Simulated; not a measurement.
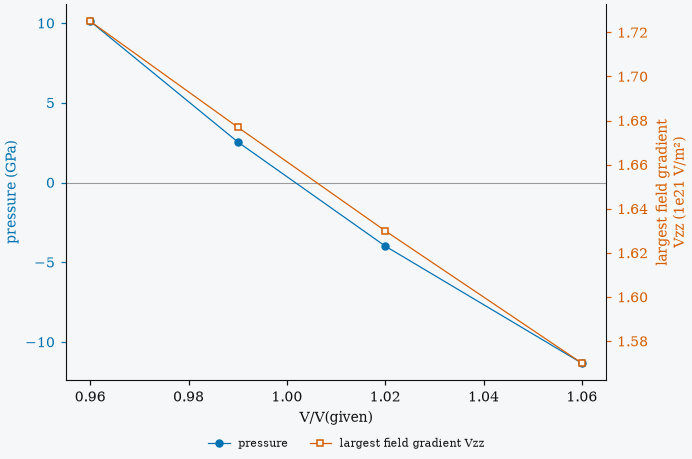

Figure. Pressure and largest field gradient Vzz against V/V(given) for SiC, space group P6_3mc (No. 186).

V(given) is 10.34 Å³/atom.

The pressure falls from 10.1 GPa at V/V(given) 0.96 to −11.3 GPa at 1.06, and changes sign near 1.00. The largest field gradient Vzz falls from 1.725 1e21 V/m² at V/V(given) 0.96 to 1.570 1e21 V/m² at 1.06.

Computed with an electronic-structure code: periodic Kohn-Sham DFT of a crystal at fixed atoms, scaled to the stated factor times the given cell; pressure positive in compression. Level: PBEsol.

- method: frozen-core PAW
- relativity: scalar
- k mesh: 15×15×8
- occupations: Fermi–Dirac
- smearing width: 0.08 eV
- wave cutoff: 420 eV
- PAW set: soft_2

Cell as given: a = 3.076 Å, b = 3.076 Å, c = 5.048 Å, α = 90.00°, β = 90.00°, γ = 120.00°; 4 atoms.

Note: PAW files made with PBE; shape and atomic fractions are frozen while scaling, which makes layered, chain and framework solids too stiff.

Time and hardware: 4 timed runs behind this (inputs of 4 atoms) took 3.5 to 5.2 s of wall time each, on one thread of Intel Xeon 6975P-C (Granite Rapids). The hosts were shared, and the program was a development build.
